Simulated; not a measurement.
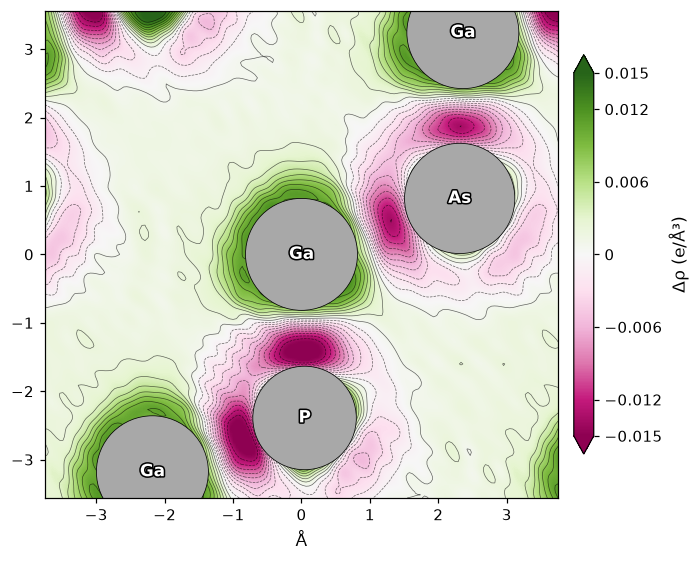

Ga2AsP. Difference of the valence pseudo-densities of two functionals at the same geometry, on the (101̄) plane of the calculation cell: PBEsol less r2SCAN.

Space group R3m; a cell that goes back to a database of computed crystals (as listed there, or changed since), not necessarily the ambient phase.

Both computed with an electronic-structure code (plane waves, PAW), on the same k-point mesh. Grey discs cover the atomic cores.

```
Ga P As
1.0
     3.93022    0.00000    0.00000
    -1.96511    1.13456    6.41726
     1.96511   -3.40367    0.00000
Ga P As
2 1 1
Direct
  0.99756 0.99267 0.99756
  0.50249 0.50747 0.50249
  0.62502 0.87506 0.62502
  0.12493 0.37480 0.12493
```

What does the difference map show?

Against r2SCAN, PBEsol gives more density around Ga (+0.006 e/Å³ on average at 1.0 Å from the nucleus), less density around P (−0.006 e/Å³ on average at 0.9 Å from the nucleus), less density around As (−0.005 e/Å³ on average at 1.0 Å from the nucleus) and a change of −0.012 e/Å³ at the midpoint of Ga–P and −0.011 e/Å³ at the midpoint of Ga–As.

Wall times with 4 atoms in the input: r2SCAN single point, 60 s on one thread of Intel Xeon 6975P-C (Granite Rapids); PBEsol single point, 66 s on one thread of Intel Xeon at 2.7 GHz. The times give a sense of scale, and aren't a controlled comparison. The hosts were shared, so the times are rough. The program was a development build.
